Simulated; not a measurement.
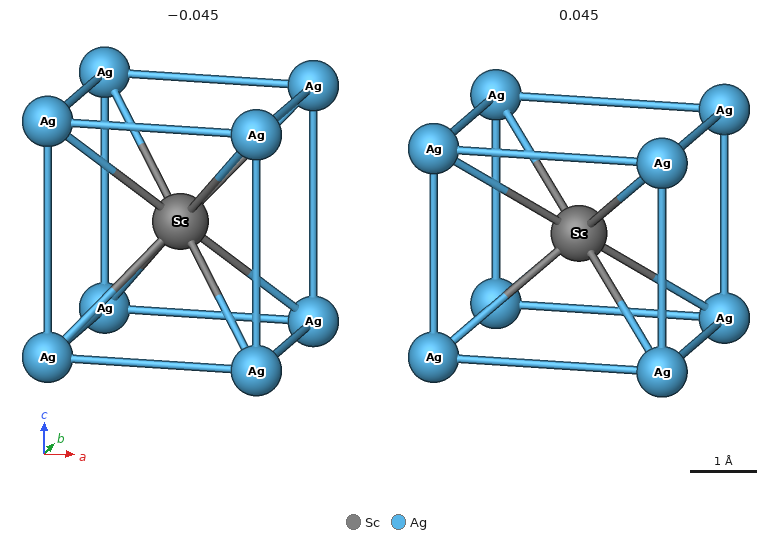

Crystalline ScAg (set up in Pm-3m), under biaxial strain in the a–b plane (c relaxed, atoms fixed by symmetry), with energies (extrapolated to zero smearing) counted from the relaxed crystal, which is the row at zero. The picture shows the first and the last member. Style: ball-and-stick. Shown: the cell of the calculation, slightly off an axis.

Computed with an electronic-structure code: DFT PBE, scalar-relativistic, plane waves, PAW. Settings: plane-wave cutoff 420 eV; k-point mesh 12 × 12 × 12; occupations gaussian; smearing width 0.1 eV; no spin polarisation; force threshold 0.008 eV/Å.

| strain | energy (meV/atom) | a (Å) | c (Å) |
| --- | --- | --- | --- |
| −0.045 | 22.51 | 3.282 | 3.681 |
| −0.03 | 12.22 | 3.334 | 3.588 |
| −0.015 | 3.63 | 3.386 | 3.498 |
| 0.0 | 0.00 | 3.437 | 3.437 |
| 0.015 | 3.48 | 3.489 | 3.382 |
| 0.03 | ? | ? | ? |
| 0.045 | 24.61 | 3.592 | 3.256 |

### Estimate the missing row from the others, and compare with the calculation.

A parabola through three neighbouring rows (0.0, 0.015, 0.045) gives, with Lagrange weights, (−0.3333)(0.00) + (1.0000)(3.48) + (0.3333)(24.61) = 11.68 meV/atom. The calculation gives 12.29 meV/atom (a = 3.540 Å, c = 3.322 Å). The estimate is 0.61 meV/atom too low. From the first member to the last: Ag–Ag 3.681 → 3.256 Å, Sc–Sc 3.681 → 3.256 Å, Ag–Ag 3.282 → 3.592 Å.

The whole series:

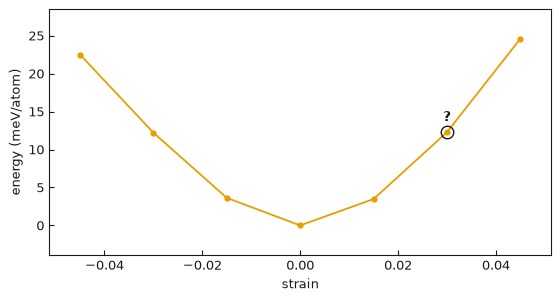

Wall-clock times with 2 atoms in the input, where recorded: PBE single point, 2.9 s; PBE cell relaxation (6 runs), 26 to 40 s each. They ran on one thread (processor not recorded). This isn't a like-for-like benchmark. The program was a development build.
